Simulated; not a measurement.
# IF7: what the fields show

Input file:

```
crystal:
  lattice:
    - [9.787974, 0.0, 0.0]
    - [0.0, 4.418435, 3.413967]
    - [0.0, -4.418435, 3.413967]
  atoms:
    - { symbol: I, position: [0.0, 0.365969, 0.365969] }
    - { symbol: I, position: [0.5, 0.865969, 0.865969] }
    - { symbol: F, position: [0.160605, 0.179925, 0.383925] }
    - { symbol: F, position: [0.583705, 0.177803, 0.004523] }
    - { symbol: F, position: [0.916295, 0.677803, 0.504523] }
    - { symbol: F, position: [0.604599, 0.690265, 0.038565] }
    - { symbol: F, position: [0.395401, 0.038565, 0.690265] }
    - { symbol: F, position: [0.104599, 0.538565, 0.190265] }
    - { symbol: F, position: [0.895401, 0.190265, 0.538565] }
    - { symbol: F, position: [0.660605, 0.883925, 0.679925] }
    - { symbol: F, position: [0.0, 0.087224, 0.087224] }
    - { symbol: F, position: [0.083705, 0.504523, 0.677803] }
    - { symbol: F, position: [0.5, 0.587224, 0.587224] }
    - { symbol: F, position: [0.339395, 0.679925, 0.883925] }
    - { symbol: F, position: [0.839395, 0.383925, 0.179925] }
    - { symbol: F, position: [0.416295, 0.004523, 0.177803] }
kpoints:
  mp_grid: { grid: [3, 5, 5] }
scf:
  occupations: { method: fermi_dirac, width: 0.01 }
hamiltonian:
  xc: r2scan
  pseudopotentials: { kind: paw }
output:
  forces: true
  stress: true
  populations: true
  efg: { quadrupole_moments_barn: { I: -0.68822 }, contact_densities: true }
  write_density: true
  write_potential: true
  elf: true
  volumetric_format: npy
relax:
  f_tol: 0.02
  max_steps: 60
```

Launched as:

```sh
dft run input.yaml --threads 4 --pin off --max-ram 8192MiB --backend cpu --events-out ev --progress --plain --runs-dir out
```

Below, planes, directions and counts refer to the conventional cell (a = 9.79 Å, b = 8.84 Å, c = 6.83 Å, α = 90.00°, β = 90.00°, γ = 90.00°).

The fields are those of the relaxed geometry.

Space group Aea2; a cell that goes back to a database of computed crystals (as listed there, or changed since), not necessarily the ambient phase.

Method: DFT, r2SCAN, plane-wave PAW, default files, scalar-relativistic.

In a PAW calculation such maps are meaningful between the atoms, not at the nuclei.

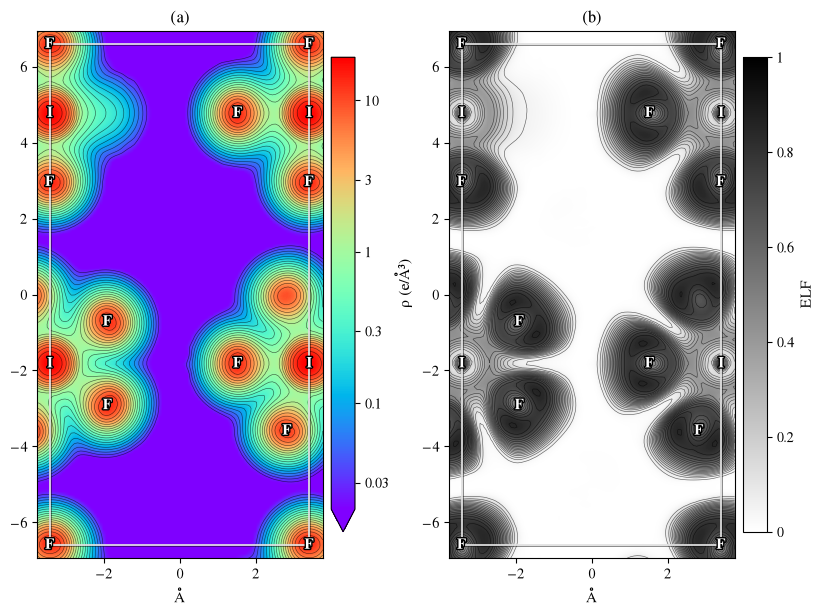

Figure 1. (a) valence electron density; (b) electron localisation function on the (110) plane of the conventional cell.

> What does the map show?

Atoms in the plane: I and F.
Atoms just off the plane (F, 0.3 Å away) can leave unmarked features too.
I–F (1.82 Å): the density is about 1.2 e/Å³ at the midpoint; the ELF peaks at about 0.70 in the valence shell of F, 0.6 Å from its nucleus, and is about 0.45 at the midpoint.
I–F (1.88 Å): ρ is about 1.1 e/Å³ halfway; the ELF peaks at about 0.75 in the valence shell of F, 0.6 Å from its nucleus, and is about 0.50 at the midpoint.
The density dies away to nearly zero in the voids.
The ELF also peaks beside F, away from the bonds: lone-pair regions.

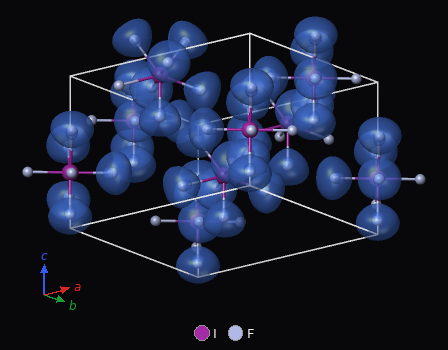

Figure 2. Isosurface of the ELF at 0.65 (blue), seen at an oblique angle. Only the valence region is drawn (cores and ρ < 0.01 e/Å³ removed). Sticks mark near contacts.

> Identify the bonds, lone pairs and shells in this picture.

The ELF exceeds this value in 28 regions wrapped around F (the valence shell of each), counted in one cell of 32 atoms. Regions shared between cells count once.

> Does the calculation give a band gap?

It is gapped, with a Kohn–Sham gap of 2.7 eV at the computed k-points (the band edges may lie off the mesh, which would make the gap smaller).

Cost: the run behind this (16 atoms in its input) took 7.5 min (wall time) on 4 threads of Arm Neoverse N1, with a peak memory of 1.9 GiB. The host was shared, and the program was a development build.
